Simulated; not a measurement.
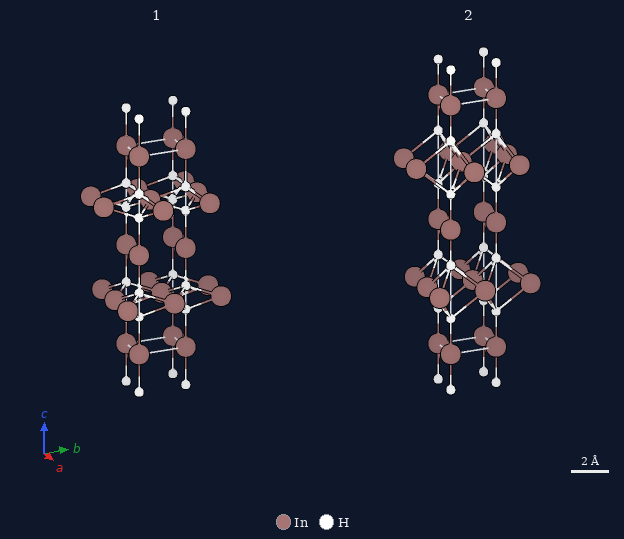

Two geometries of solid InH (set up in P6_3/mmc) (coarse preliminary run), drawn at one scale. One is the start of a relaxation, the other its converged end. A ball-and-stick model of the cell of the calculation, seen slightly off an axis.

Theory: DFT PBE, scalar-relativistic, plane waves, PAW. Set-up: plane-wave cutoff 420 eV; k-point mesh 6 × 6 × 2; occupations gaussian; smearing width 0.1 eV; no spin polarisation; cell and atoms relaxed; force threshold 0.0325 eV/Å; at most 70 steps.

Question: Which geometry has the lower energy?

Answer: Structure 2 is the relaxed one. Case: 4 H put on empty site 2 of 1 host cells, relaxed. Over 9 accepted moves (11 points after the start) the energy falls by 329 meV per atom. The largest force component goes from 1.2 to 0.0049 eV/Å. The pressure goes from 12.73 to 0.04 GPa. At 2 points the geometry stayed and the basis and grid were re-selected for the new cell (energy shift of 10.2 meV per atom at most each time). The largest moves relative to the cell, 0.65 Å, are those of H atoms. In stays in place. The drawn cell changes as follows: a = b 3.407 → 3.316 Å (−2.7 %), c 10.942 → 13.748 Å (+25.6 %); the volume changes by +19.0 %. Near-neighbour distances that change, for instance: H–In 2.072 → 2.412 Å, H–In 2.084 → 1.970 Å. The space group stays P6_3/mmc (No. 194).

Limits of the set-up: without a dispersion correction the spacing of layers or molecules that only dispersion holds together is unreliable.

Cost: the PBE cell relaxation behind this (8 atoms in its input) took 6.6 s on 2 threads of AMD EPYC 9R45 (Zen 5), with a peak memory of 0.46 GiB. Launch command: `dft run input.yaml --threads 2 --pin off --max-ram 5120MiB --backend cpu --events-out ev --progress --plain --runs-dir out`. The machine was shared, and the program was a development build.
